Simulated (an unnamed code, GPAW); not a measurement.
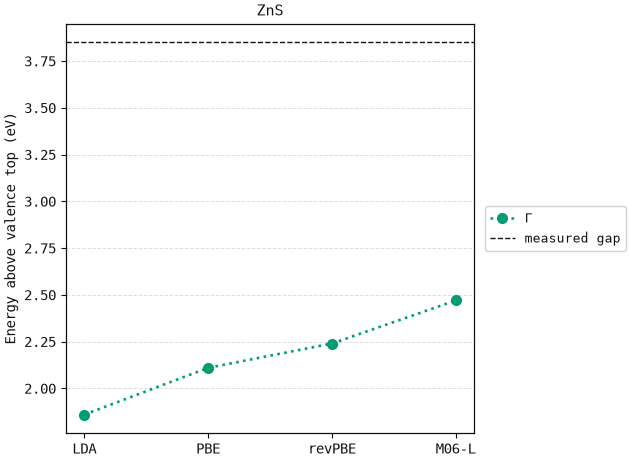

Lowest conduction level at Γ, counted from the valence-band top at Γ, by several methods on one cell of zincblende ZnS, space group F-43m (No. 216), 2 atoms in the primitive cell; cubic a = 5.404 Å. All runs are without spin-orbit coupling and carry no moments. The dashed line is the measured gap, 3.85 eV at 19 K (arXiv:0911.5022).

| method | program | Γ (eV) |
| --- | --- | --- |
| LDA | GPAW | 1.86 |
| PBE | GPAW | 2.11 |
| revPBE | unnamed code | 2.24 |
| M06-L | GPAW | 2.47 |

> One method is left out: SCAN. Predict its row. It was run as: SCAN, GPAW PAW data sets (gpaw-data 1.2.1), 7×7×7 k mesh, 600 eV cutoff, Fermi-Dirac smearing of 0.05 eV (GPAW 26.7.0).

A meta-GGA of this kind opens the gap over the LDA and GGA values shown, the highest of which is 2.24 eV (revPBE) at Γ. SCAN gives 2.60 eV at Γ, which is +0.49 eV from PBE at Γ.

> How far does each method lie from the measured gap?

The misses are −1.99 eV for LDA, −1.74 eV for PBE, −1.61 eV for revPBE, −1.38 eV for M06-L and −1.25 eV for SCAN. The measured value also holds zero-point and thermal shifts, which these runs lack.

> How do the methods rank at Γ?

From low to high: LDA 1.86, PBE 2.11, revPBE 2.24, M06-L 2.47, SCAN 2.60 eV.

Settings. LDA: the program's PAW data sets (release 1.2.1) made for this functional, newer versions, 7×7×7 k mesh, 500 eV cutoff, Fermi-Dirac smearing of 0.01 eV (GPAW). PBE: SG15 ONCV 1.2, 7×7×7 k mesh, 1100 eV cutoff, Fermi-Dirac smearing of 0.05 eV (GPAW 26.7.0). revPBE: revPBE with D3(BJ)-ATM dispersion, unnamed-code PAW earlier set, 9×9×9 k mesh, 800 eV cutoff, Fermi-Dirac smearing of 0.1 eV (unnamed code). M06-L: GPAW PAW data sets (gpaw-data 1.2.1), 7×7×7 k mesh, 600 eV cutoff, Fermi-Dirac smearing of 0.05 eV (GPAW 26.7.0).

These are five of the 17 methods that were run on this cell. The runs come from different programs and meshes, which adds differences of its own. LDA, GGA and most meta-GGA functionals understate gaps. revPBE, M06-L and SCAN: the PAW data sets were made with another functional.

Wall-clock times with 2 atoms in the input, where recorded: unnamed code, 9 s, on one thread of Arm Neoverse V1 or Arm Neoverse V2. The hosts were shared, so the times are rough. The unnamed code was a development build.
